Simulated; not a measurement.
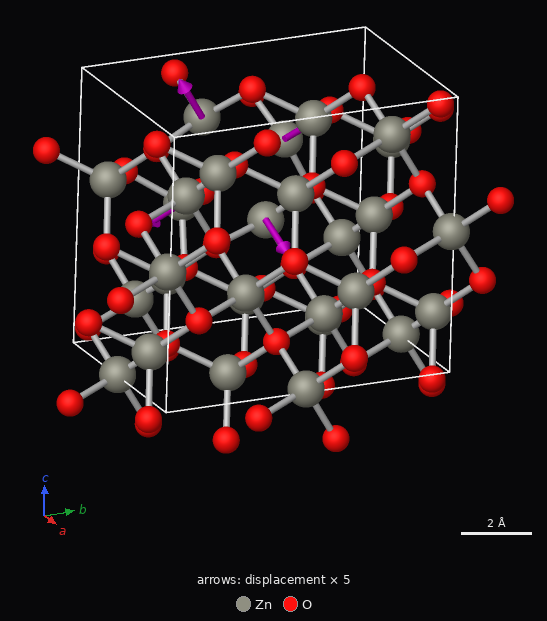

A relaxation of a defect cell of composition Zn24O23 (cell charge +2). The starting structure is drawn; purple arrows show the displacements, magnified 5 times.

Style: ball-and-stick. Shown: the cell of the calculation (origin shifted), slightly off an axis.

Case: O vacancy (site b), charge +2, atoms relaxed at the host's cell.

Computed with DFT PBE, scalar-relativistic, plane waves, PAW. Settings: plane-wave cutoff 420 eV; k-point mesh 2 × 2 × 2; occupations gaussian; smearing width 0.01 eV; mesh shifted by (0.5, 0.5, 0.5); no spin polarisation; atoms relaxed in a fixed cell; force threshold 0.025 eV/Å; at most 45 steps.

### What did the optimiser do to the structure, and how much energy did it gain?

The largest moves, 0.31 Å, are those of Zn atoms. By element the largest moves are Zn 0.31 Å, O 0.03 Å. The lattice vectors keep their values. Among the contacts that change: O–Zn 1.960 → 1.916 Å, O–Zn 2.032 → 2.050 Å, O–Zn 1.987 → 1.970 Å, O–Zn 2.020 → 2.036 Å. Bond angles that change, for instance: Zn–O–Zn 106.5° → 96.8°, Zn–O–Zn 104.0° → 95.3°, Zn–O–Zn 106.8° → 98.2°. Over 4 geometry steps the energy falls by 0.612 eV per cell of the calculation. The largest force component goes from 0.98 to 0.0027 eV/Å. The run took 68 s on 4 threads of Intel(R) Xeon(R) 6975P-C (Granite Rapids), with other jobs on the host, peak memory 1.8 GiB.

Limits of the set-up: the periodic images lie only 8.4 Å apart, so the values are limited by the cell's size; the cell is charged, on a uniform background, and energies carry no finite-size correction.
